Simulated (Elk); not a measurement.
Here is a crystal structure:

```xyz
4
Lattice="3.6800 0.0000 0.0000 0.0000 3.6800 0.0000 0.0000 0.0000 3.6800" Properties=species:S:1:pos:R:3 pbc="T T T"
Cr    0.0000    0.0000    0.0000
Cr    0.0000    1.8400    1.8400
Cr    1.8400    0.0000    1.8400
Cr    1.8400    1.8400    0.0000
```

Q: What does this file describe?

A: The element is chromium. Space group: Fm-3m (No. 225). Lattice: face-centred cubic. Structure type: face-centred cubic (Cu type). The cell holds four atoms. Each Cr atom is coordinated by twelve Cr in a cuboctahedral arrangement at 2.60 Å. The bonds build a three-dimensional framework.

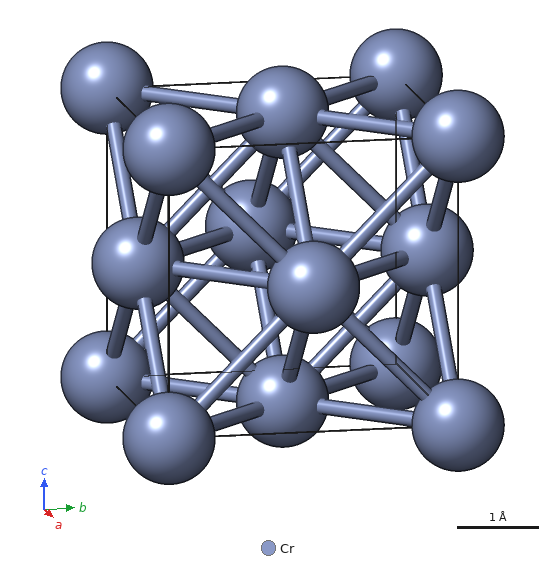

An orthographic ball-and-stick view of the structure, slightly off an axis. The frame is the conventional unit cell; atoms at its boundary are shown with their periodic copies. Colours: chromium light blue.

The structure comes from a structure as deposited in the Crystallography Open Database. Earlier steps of the study may have refined or changed the cell and positions. An electronic-structure calculation with Elk was run on it.

Timing: the Elk run behind this took 70 s (wall time) on one thread (processor not recorded).
